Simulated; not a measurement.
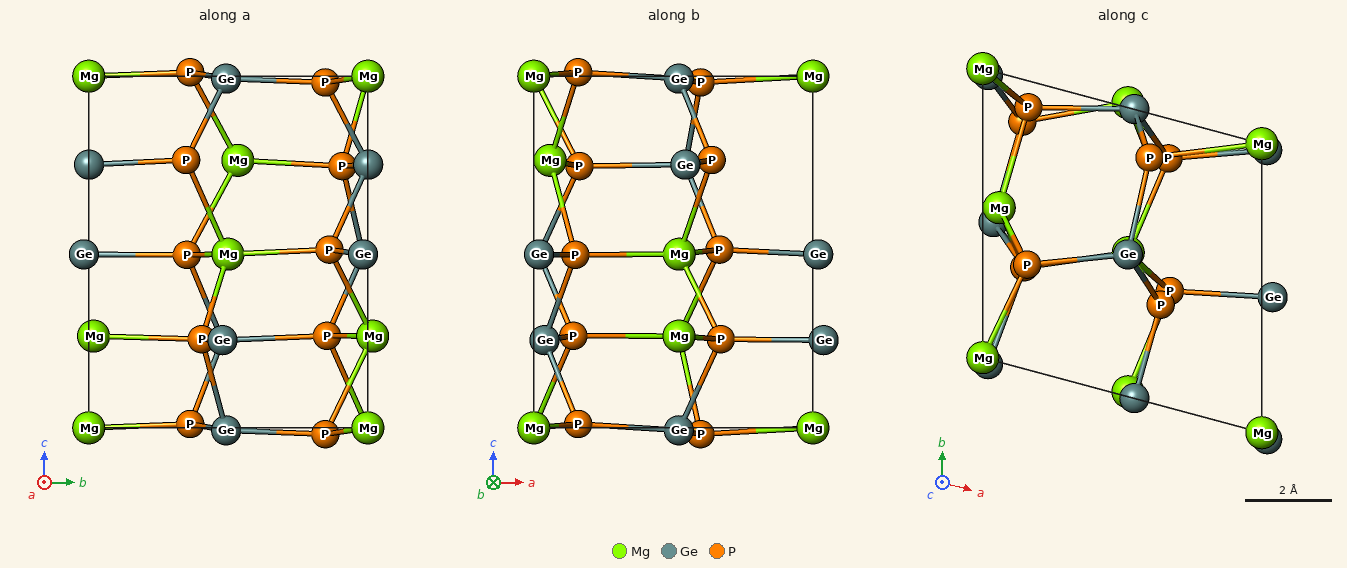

This ball-and-stick model is shown along the a axis, along the b axis and along the c axis. The outline marks the unit cell.

Cell constants: a = 6.74 Å, b = 6.74 Å, c = 8.20 Å, α = 90.00°, β = 90.00°, γ = 105.05°.

Connected in the drawing: Ge–P up to 2.93 Å, Mg–P up to 3.08 Å (cut-off distances).

The composition is MgGeP2.

### What does the coordination shell of Mg look like?

Each Mg has four P in a distorted tetrahedral arrangement at about 2.4 to 2.8 Å.

### In how many dimensions do the bonds extend?

The bonds build a three-dimensional framework.

### What is the undistorted parent?

It is a distorted form of a body-centred tetragonal structure, space group I-42d (No. 122) within 0.60 Å: chalcopyrite.

Provenance: a structure listed in the Materials Project. The cell was then strained or its atoms displaced on purpose. It was run through an electronic-structure code as a DFT input.

At this level of theory the cell isn't at rest (force components up to 1.6 eV/Å), so its distances can differ from those at equilibrium, the more so the softer the solid.
